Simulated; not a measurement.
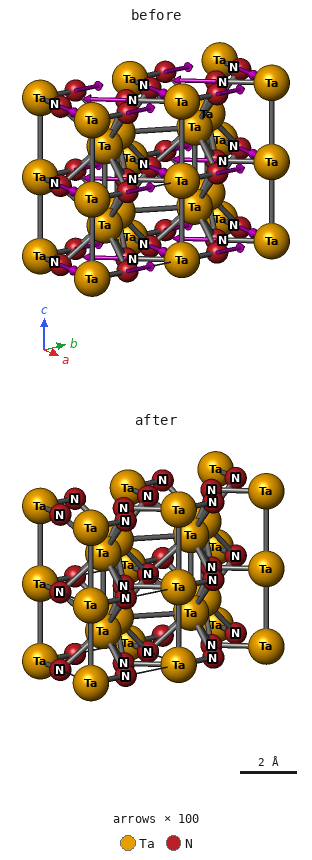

The structure of a crystal of TaN (set up in P-62m) before (top) and after (bottom) a relaxation, at one scale. The purple arrows give the displacements (the part carried along by the change of the cell is left out), magnified 100 times.

The picture is a ball-and-stick view of the cell of the calculation, repeated 1 × 2 × 2 with one cell outlined, seen slightly off an axis.

The run lets cell and atoms move.

Theory: Kohn-Sham DFT of a periodic cell, PBE, built-in PAW.

Input
```yaml
crystal:
  lattice:
    - [5.196, 0.0, 0.0]
    - [-2.598, 4.4998679981, 0.0]
    - [0.0, 0.0, 2.911]
  atoms:
    - { symbol: Ta, position: [0.0, 0.0, 0.0] }
    - { symbol: Ta, position: [0.6666666667, 0.3333333333, 0.5] }
    - { symbol: Ta, position: [0.3333333333, 0.6666666667, 0.5] }
    - { symbol: "N", position: [0.0, 0.39285, 0.0] }
    - { symbol: "N", position: [0.60715, 0.60715, 0.0] }
    - { symbol: "N", position: [0.39285, 0.0, 0.0] }
hamiltonian:
  xc: pbe
  pseudopotentials: { kind: paw }
kpoints:
  mp_grid: { grid: [6, 6, 9] }
scf:
  occupations: { method: fermi_dirac, width: 0.05 }
output:
  forces: true
  stress: true
  eigenvalues: true
relax:
  f_tol: 0.01
  max_steps: 40
  cell: { stress_tol: 0.05, p_target: 30.0 }
```

Command:
```bash
dft run input.yaml --threads 2 --pin off --max-ram 5632MiB --backend cpu --events-out ev --progress --plain --runs-dir out
```

Summarise the run.

Answer. The largest moves relative to the cell, 0.016 Å, are those of N atoms. Ta stays in place. The drawn cell changes as follows: a = b 5.196 → 5.075 Å (−2.3 %), c 2.911 → 2.854 Å (−1.9 %); the volume changes by −6.5 %. Some distances before and after: Ta–Ta 3.334 → 3.259 Å, Ta–Ta 3.000 → 2.930 Å, Ta–Ta 2.911 → 2.854 Å, N–Ta 2.163 → 2.112 Å. The space group stays P-62m (No. 189). Over 6 accepted moves (8 points after the start) the energy rises by 76.6 meV per atom. With the target pressure of 30 GPa, the enthalpy E + pV changes by −60.8 meV per atom. The largest force component goes from 0.041 to under 0.0001 eV/Å. The pressure goes from 4.94 to 30.00 GPa. At 2 points the geometry stayed and the basis and grid were re-selected for the new cell (energy shift of 1.5 meV per atom at most each time). The run took 35 s on 2 threads of Arm Neoverse V1, with other jobs on the host, peak memory 0.32 GiB.
